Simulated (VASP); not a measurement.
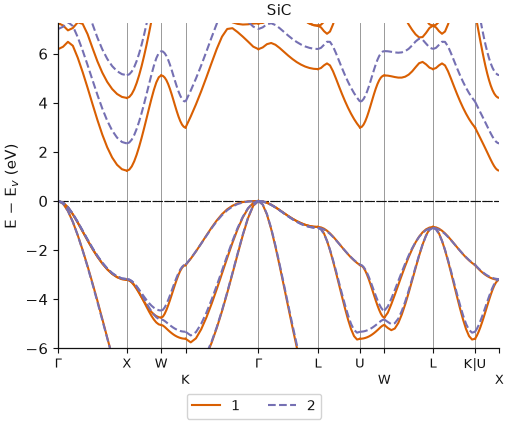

Band structures of zincblende SiC, space group F-43m (No. 216), 2 atoms in the primitive cell (cubic a = 4.358 Å), by two methods on the same cell. Each is counted from its own valence-band top.

Which curve is which? The methods: PBEsol, TB-mBJ.

Answer. 1 is PBEsol; 2 is TB-mBJ. PBEsol gives a gap of 1.23 eV along the path and TB-mBJ gives a gap of 2.34 eV along the path.

Settings. PBEsol: VASP PAW PBE potentials, release 64 (Si, C), no spin polarisation, no spin-orbit coupling, 10×10×10 k mesh, 520 eV cutoff, Gaussian smearing of 0.02 eV (VASP). TB-mBJ: VASP PAW PBE potentials, release 64 (Si, C), no spin polarisation, no spin-orbit coupling, 10×10×10 k mesh, 520 eV cutoff, Gaussian smearing of 0.02 eV (VASP).

The PAW data sets were made with another functional. The cell was derived from a database entry in an earlier step, so it needn't be the measured one. LDA, GGA and most meta-GGA functionals understate gaps. TB-mBJ: this is a model potential built to give gaps, with no total energy.

Wall time of the runs with 2 atoms in the input: PBEsol band structure, 9.1 s; TB-mBJ band structure, 21 s. They ran on one MPI rank of Intel Xeon 6975P-C (Granite Rapids). Launch command: `mpirun -np 1 vasp_std > vasp.out`. The times give a sense of scale, and aren't a controlled comparison. The hosts were shared with other jobs, which can slow a run.
